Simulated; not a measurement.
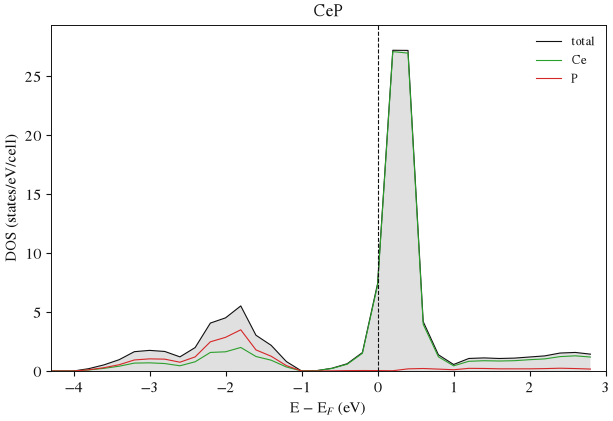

Density of states. Energies are counted from the Fermi level. The partial curves are projected on atomic shells.

The material is CeP, space group Fm-3m, 2 atoms in the cell; a = 4.17 Å, b = 4.17 Å, c = 4.17 Å, α = 60.00°, β = 60.00°, γ = 60.00°.

Computed with an electronic-structure code: DFT, PBE, all-electron LAPW, scalar-relativistic, no spin polarisation, 11×11×11 k mesh.

Metal or insulator, and how many states lie at the Fermi level?

Answer. It is a metal. The density of states at the Fermi level isn't well fixed here: it changes fast, and within 0.3 eV it runs from 1.1 to 27 per eV and cell.

Where is the tallest peak in the window, and which states make it?

Answer. The tallest peak in the window is at 0.2 eV; by projected weight it is Ce almost alone.

The open f shell can settle in other states than this one. The run has no spin polarisation, and a density of states this high at the Fermi level may favour a magnetic state.

Run time: the run behind this (2 atoms in its input) needed 17 s (wall time) on one thread (processor not recorded). The program was a development build.
